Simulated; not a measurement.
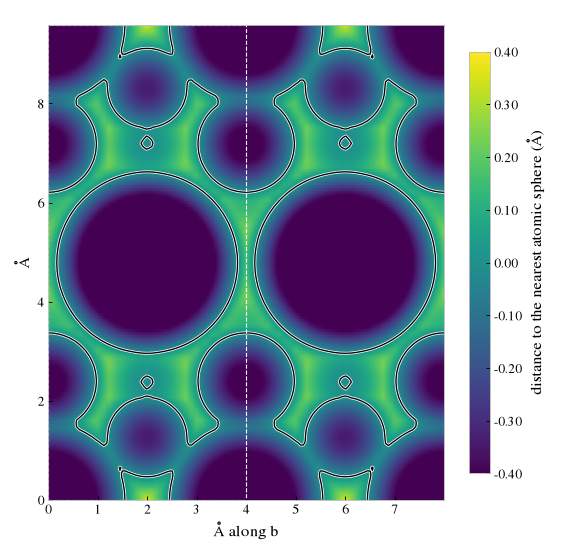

Map of the distance to the nearest atomic sphere in SmSi2Ni2 in space group I4/mmm, computed on the section x = 0.308 (parallel to b and c; the dashed line is one cell). The black line marks the spheres' surfaces; positive values are empty space; unlabelled circles belong to atoms above or below the section.

The atoms' radii are covalent radii (Cordero): Sm 1.98 Å, Si 1.11 Å, Ni 1.24 Å.

Source of the atomic positions: a calculation's input that goes back to an entry of the Crystallography Open Database (an earlier step may have relaxed or displaced it).

```yaml
crystal:
  lattice:
    - [3.99700, 0.00000, 0.00000]
    - [0.00000, 3.99700, 0.00000]
    - [0.00000, 0.00000, 9.57700]
  atoms:
    - { symbol: Sm, position: [0.00000, 0.00000, 0.00000] }
    - { symbol: Si, position: [0.00000, 0.00000, 0.36800] }
    - { symbol: Si, position: [0.50000, 0.50000, 0.13200] }
    - { symbol: Ni, position: [0.00000, 0.50000, 0.25000] }
    - { symbol: Ni, position: [0.50000, 0.00000, 0.25000] }
    - { symbol: Sm, position: [0.50000, 0.50000, 0.50000] }
    - { symbol: Si, position: [0.50000, 0.50000, 0.86800] }
    - { symbol: Si, position: [0.00000, 0.00000, 0.63200] }
    - { symbol: Ni, position: [0.50000, 0.00000, 0.75000] }
    - { symbol: Ni, position: [0.00000, 0.50000, 0.75000] }
```

Question: Where is the largest hole in this section, and how large is it?

Answer: At 0.308, 0.500, 0.000 (fractional), where the distance reaches 0.37 Å; it is enclosed by 2 Sm + 2 Si in a tetrahedral arrangement. It is the largest hole of the crystal.

Question: How much of the crystal lies outside the spheres?

Answer: About 22 % of the cell's volume, and 27 % of this section's area.

Question: What can pass through?

Answer: The largest sphere that fits anywhere has a diameter of 0.74 Å; the largest that can travel through the crystal, about 0.5 Å.

The calculation behind this (5 atoms in its input) took 15 min on 2 threads (processor not recorded). The program was a development build.
